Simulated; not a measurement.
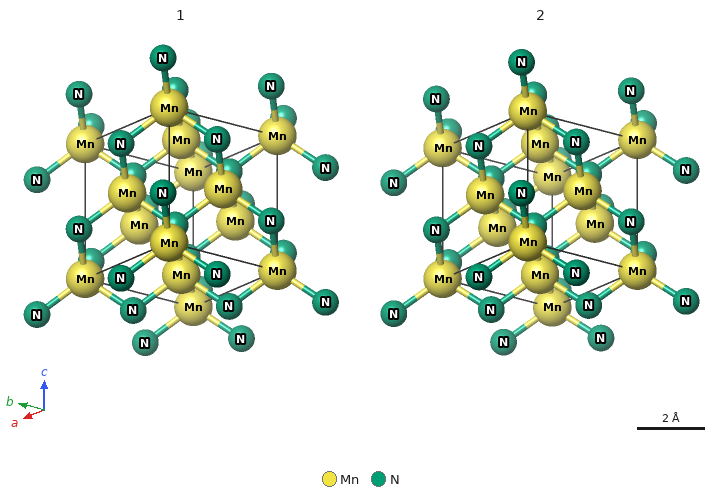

Two geometries of a crystal of MnN (set up in F-43m): one is the relaxed structure, the other was perturbed away from it. A ball-and-stick model of the conventional cell (2 times the calculation's cell), seen from a free direction. Lengths and directions refer to the drawn axes.

Computed with an electronic-structure code, DFT PBEsol, scalar-relativistic, plane waves, PAW. Settings: plane-wave cutoff 420 eV; k-point mesh 14 × 14 × 10; occupations gaussian; smearing width 0.1 eV; no spin polarisation.

Which is the distorted one, and what does the distortion cost?

Answer. Structure 1 is the perturbed one. Uniaxial strain along c, +3.0 %, is applied. The a and b axes and the atoms are relaxed. It costs 3.2 meV per atom. Pressure: 0.0 GPa before, −1.2 GPa after. The principal stresses (compression positive) are −3.4 GPa along c and none across it. The volume changes by +0.3 %, with a = b 4.202 → 4.147 Å (−1.3 %), c 4.202 → 4.328 Å (+3.0 %). The atoms keep their places relative to the cell (all moves are under 0.005 Å). The space group (tolerance 0.01 Å) goes from F-43m (No. 216) to I-4m2 (No. 119).

Wall-clock times with 4 atoms in the input, where recorded: PBEsol single point, 9.6 s; PBEsol cell relaxation, 62 s. They ran on one thread (processor not recorded). The times give a sense of scale, and aren't a controlled comparison. The program was a development build.
